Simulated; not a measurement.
# C$_{7}$O (slab): what the fields show

```yaml
crystal:
  lattice:
    - [2.46494, 0.00000, 0.00000]
    - [1.23248, 2.13469, 0.00000]
    - [0.00000, 0.00000, 26.89866]
  atoms:
    - { symbol: C, position: [0.16562, 0.16562, 0.31600] }
    - { symbol: C, position: [0.49896, 0.49896, 0.31603] }
    - { symbol: C, position: [0.49831, 0.49831, 0.44130] }
    - { symbol: C, position: [0.83164, 0.83164, 0.44135] }
    - { symbol: C, position: [0.83245, 0.83245, 0.56702] }
    - { symbol: C, position: [0.16578, 0.16578, 0.56703] }
    - { symbol: C, position: [0.16164, 0.16164, 0.69407] }
    - { symbol: O, position: [0.16167, 0.16167, 0.73623] }
```

The SCF solution may not be the lowest one.

All numbers below come from DFT PBE+D3(BJ), scalar-relativistic, plane waves, PAW.

The density is the valence pseudo-density of a PAW calculation; it isn't the true density close to the nuclei.

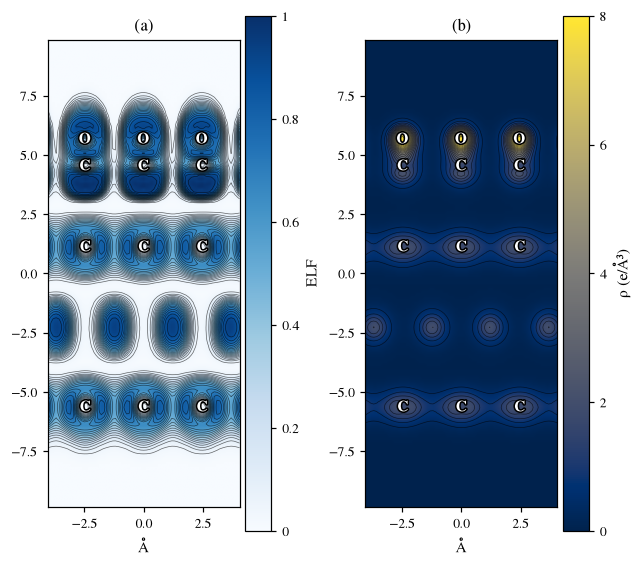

Figure 1. (a) ELF; (b) valence charge density (pseudo) on the (100) plane of the calculation cell, a cut from vacuum to vacuum.

**Interpret the plot.**

Atoms in the plane: C and O. Atoms just off the plane (C, 0.7 Å away) can leave unmarked features too. C–O (1.13 Å): ρ is about 4.1 e/Å³ halfway; the ELF peaks at about 0.85 between the atoms. The density dies away to nearly zero in the vacuum. The ELF also peaks beside O, away from the bonds: lone-pair regions.

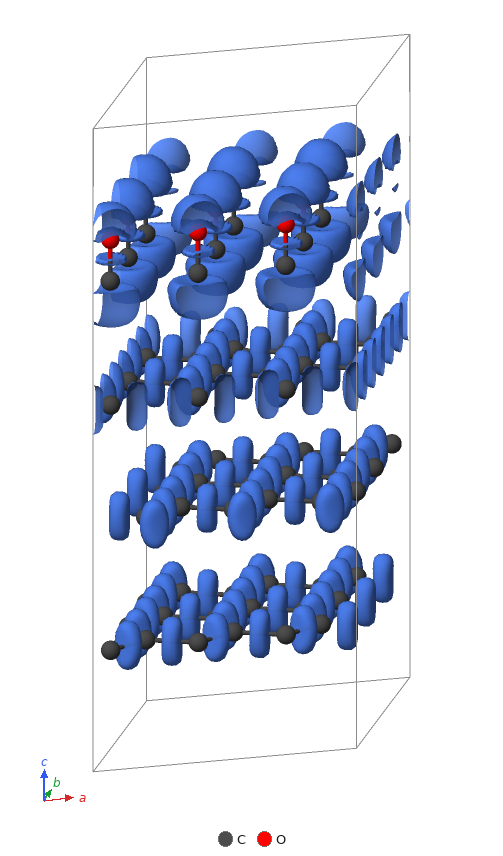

Figure 2. Isosurface of the electron localisation function at 0.8 (blue), seen slightly off an axis. Only the valence region is drawn (cores and ρ < 0.01 e/Å³ removed). Sticks mark near contacts.

**Where are the electrons localised?**

The surface consists of nine regions between bonded C–C atoms, one region between bonded C–O atoms, one lobe on C, pointing away from the bonds (lone pairs) and one lobe on O, pointing away from the bonds (lone pairs, which may merge into one lobe), counted in one cell of 8 atoms. Counts are for one cell; the picture repeats the cell along the surface.


 C–C (1.42 Å): the ELF peaks at about 0.95 between the atoms.

Timing: the PBE+D3(BJ) relaxation behind this (8 atoms in its input) took 2.9 min on one thread of Intel Xeon 6975P-C (Granite Rapids), with a peak memory of 0.45 GiB. Command: `dft run input.yaml --threads 1 --pin off --max-ram 2560MiB --backend cpu --events-out ev --progress --plain --runs-dir out`. The host was shared, and the program was a development build.
